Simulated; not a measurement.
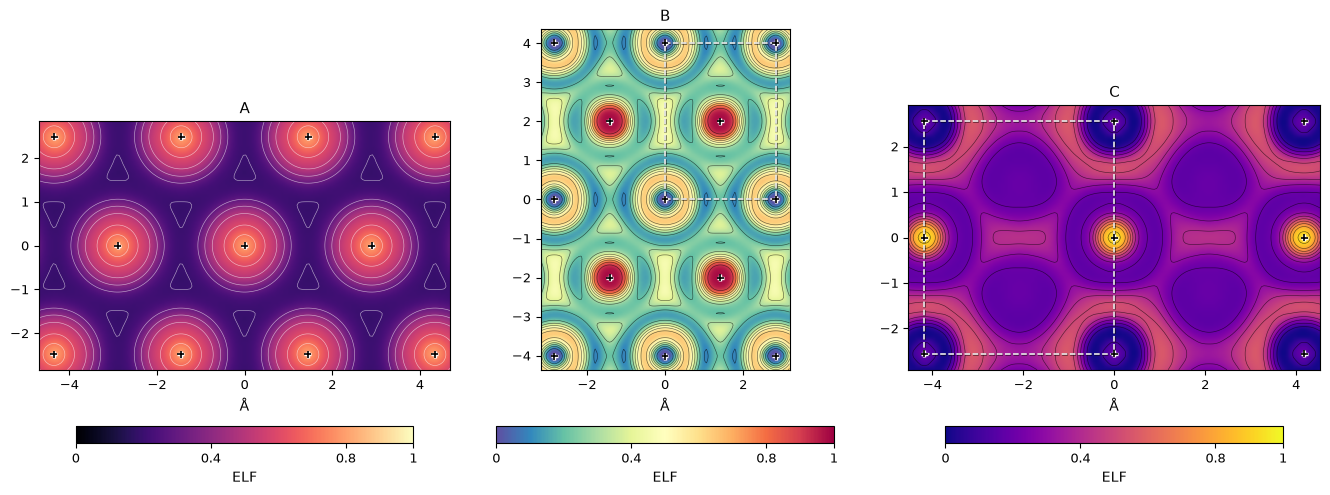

The electron localisation function of 3 systems, each on a plane through atoms (crosses mark nuclei in the plane).

Computed with DFT PBEsol, scalar-relativistic, plane waves, PAW.

System 1: AlCu$_{3}$, the (001) plane of the conventional cell. Space group Pmmn; a cell that goes back to a database of computed crystals (as listed there, or changed since), not necessarily the ambient phase; computed without spin polarisation.

```cif
data_structure
_symmetry_space_group_name_H-M 'P 1'
_symmetry_Int_Tables_number 1
_cell_length_a 4.1756
_cell_length_b 5.1183
_cell_length_c 4.4727
_cell_angle_alpha 90.000
_cell_angle_beta 90.000
_cell_angle_gamma 90.000
_cell_volume 95.59
loop_
_atom_site_label
_atom_site_type_symbol
_atom_site_fract_x
_atom_site_fract_y
_atom_site_fract_z
_atom_site_occupancy
Al1 Al 0.00000 0.00000 0.66423 1
Al2 Al 0.50000 0.50000 0.33577 1
Cu1 Cu 0.00000 0.50000 0.66808 1
Cu2 Cu 0.50000 0.00000 0.33192 1
Cu3 Cu 0.00000 0.25102 0.16391 1
Cu4 Cu 0.00000 0.74898 0.16391 1
Cu5 Cu 0.50000 0.24898 0.83609 1
Cu6 Cu 0.50000 0.75102 0.83609 1
```

System 2: TiCo, the (101̄) plane of the conventional cell. Space group Pm-3m; a structure from a database of computed crystals, not necessarily the ambient phase; changed on purpose from its base cell (strain -0.050 along x and y, -0.050 along z, atoms carried along); computed pressure about 24 GPa in this cell; spin-polarised.

System 3: Au, the (010) plane of the calculation cell. Space group R-3m; changed on purpose from its base cell (all atoms moved at random, sigma 0.05 A a component, cell strained at random, sigma 0.06; relaxed back).

### Which map belongs to which system?

Panel A is system 3, Au: the plane holds Au. Au–Au (2.88 Å): the ELF is about 0.20 at the midpoint: no shared electron pair shows on this line. Panel B is system 2, TiCo: the plane holds Ti and Co. Ti–Co (2.46 Å): the ELF is about 0.20 at the midpoint: no localised pair shows between them. Panel C is system 1, AlCu$_{3}$: the plane holds Al and Cu. Al–Cu (2.56 Å): the ELF is about 0.40 at the midpoint.

Wall time of the runs: PBEsol single point (2 runs, 2 to 8 atoms), 12 to 34 s each on 1 to 2 threads; PBEsol cell relaxation (2 atoms), 5.6 min on one thread. They ran on AMD EPYC 7R43 (Zen 3) or Intel Xeon Platinum 8375C (Ice Lake). Launch command of the longest: `dft run input.yaml --threads 1 --pin off --max-ram 2560MiB --backend cpu --events-out ev --progress --plain --runs-dir out`. Each time covers all that its run computed. The hosts were shared, and the program was a development build.
